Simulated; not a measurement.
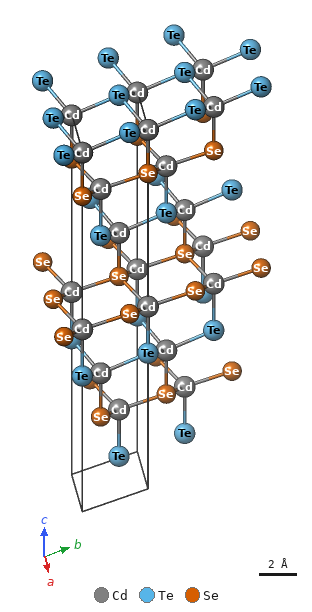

This is solid Cd2TeSe (built on the database structure type) at its r2SCAN-relaxed geometry. A ball-and-stick model of the conventional cell (3 times the calculation's cell), repeated 1 × 2 × 1 with one cell outlined, seen from a free direction. Lengths and directions refer to the drawn axes.

Computed with DFT, HSE06, plane waves, PAW. Settings: plane-wave cutoff 420 eV; k-point mesh 4 × 4 × 4; occupations fixed; no spin polarisation.

Change: The cell is strained by −4.2 % along c and +5.2 % across it (volume +6.0 %). The atoms and the free axis were relaxed with r2SCAN under that strain, and this is a single point on that geometry.

Input file:
```yaml
crystal:
  lattice:
    - [2.3618705973, 1.3636266252, 7.0196267449]
    - [-2.3618705973, 1.3636266252, 7.0196267449]
    - [0.0, -2.7272532503, 7.0196267449]
  atoms:
    - { symbol: Cd, position: [0.0021418927, 0.0021418927, 0.0021418927] }
    - { symbol: Cd, position: [0.4922239977, 0.4922239977, 0.4922239977] }
    - { symbol: Te, position: [0.6270987176, 0.6270987176, 0.6270987176] }
    - { symbol: Se, position: [0.1285363919, 0.1285363919, 0.1285363919] }
kpoints:
  mp_grid: { grid: [4, 4, 4] }
  band_path:
    path:
      - [0.0, 0.0, 0.0]
      - [-0.5, -0.5, -0.5]
      - [-0.5, -0.1875177816, -0.8124822184]
      - [-0.1875177816, 0.1875177816, -0.5]
      - [0.0, 0.0, -0.5]
      - [0.0, 0.3437588908, -0.3437588908]
      - [-0.3437588908, 0.0, -0.6562411092]
      - [-0.5, 0.0, -0.5]
      - [-0.041667, -0.005208, 0.036458]
    npoints: 1
hamiltonian:
  xc: hse06
scf:
  occupations: { method: fixed }
  n_extra_bands: 5
output:
  forces: true
  stress: true
  eigenvalues: true
```

Command:
```bash
dft run input.yaml --threads 4 --pin off --max-ram 4608MiB --backend cpu --events-out ev --progress --plain --runs-dir out
```

Question: What does the calculation give for the changed structure?

Answer: Among the bonded contacts that change: Cd–Se 2.708 → 2.801 Å, Cd–Te 2.799 → 2.865 Å, Cd–Se 2.653 → 2.662 Å. The space group stays R3m (No. 160). It costs 35.0 meV per atom. The pressure goes from 0.2 to −2.1 GPa. The principal stresses (compression positive) are 0.1 GPa along c and −3.3 GPa across it. The largest force is 0.043 eV/Å, on Cd2.

The changed structure in the same view:

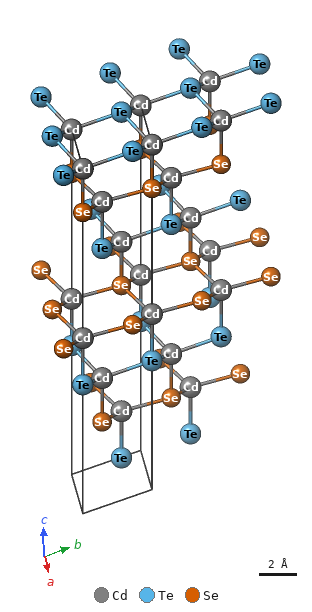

Time and hardware: of two timed runs behind this (HSE06 single point; inputs of 4 atoms), the shorter needed 52 s of wall time and the longer 59 s, on 4 threads of AMD EPYC 9R45 (Zen 5). The hosts were shared, and the program was a development build.
